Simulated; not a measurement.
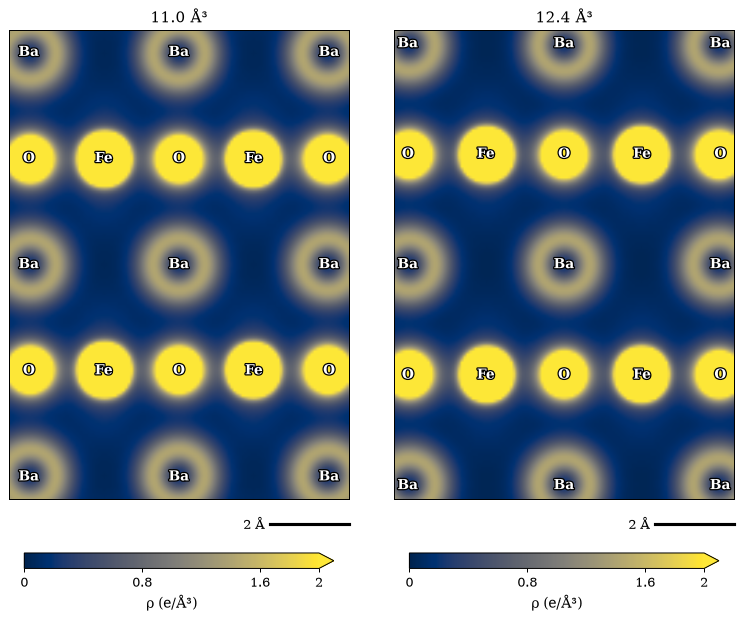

BaFeO$_{3}$. The valence electron density of cells scaled evenly to different volumes (given per atom above each panel), on the (011) plane of each (indices in the axes of the cell below), at one length scale and on one colour scale.

Spin-polarised.

Level of theory: DFT PBEsol, scalar-relativistic, plane waves, PAW.

Core electrons are frozen (PAW), and the valence fields are smoothed inside the atomic spheres.

The largest cell:

```
Ba Fe O
1.0
     3.96085    0.00000    0.00000
     0.00000    3.96085    0.00000
     0.00000    0.00000    3.96085
Ba Fe O
1 1 3
Direct
  0.00000 0.00000 0.00000
  0.50000 0.50000 0.50000
  0.50000 0.50000 0.00000
  0.00000 0.50000 0.50000
  0.50000 0.00000 0.50000
```

| volume (Å³/atom) | Fe–O contact in the plane (Å) | ρ at its midpoint (e/Å³) | pressure (GPa) | largest moment (μB) | 
| --- | --- | --- | --- | --- |
| 11.02 | 1.903 | 0.745 | 12.0 | 2.58 | 
| 11.72 | 1.942 | ? | ? | ? | 
| 12.43 | 1.980 | 0.625 | −8.4 | 2.76 | 

Question: Estimate the missing row, and compare with the calculation.

Answer: Over the known rows ln ρ falls by 2.28 per Å of Fe–O distance (the line through the two), which gives 0.682 e/Å³ at 1.942 Å; the calculation gives 0.680 e/Å³. For the pressure, a straight line in volume between the neighbouring rows gives 1.9 GPa; the calculation gives 0.0, lower because pressure rises ever faster on compression. For the largest moment, a straight line in volume between the neighbouring rows gives 2.67 μB; the calculation gives 2.66.

Run times: 3 timed runs behind this (inputs of 5 atoms) took 18 to 73 s of wall time each, on 2 threads of Intel Xeon Platinum 8259CL (Skylake/Cascade Lake). Launch command: `dft run input.yaml --threads 2 --pin off --max-ram 5120MiB --backend cpu --events-out ev --progress --plain --runs-dir out`. The hosts were shared with other jobs. The program was a development build.
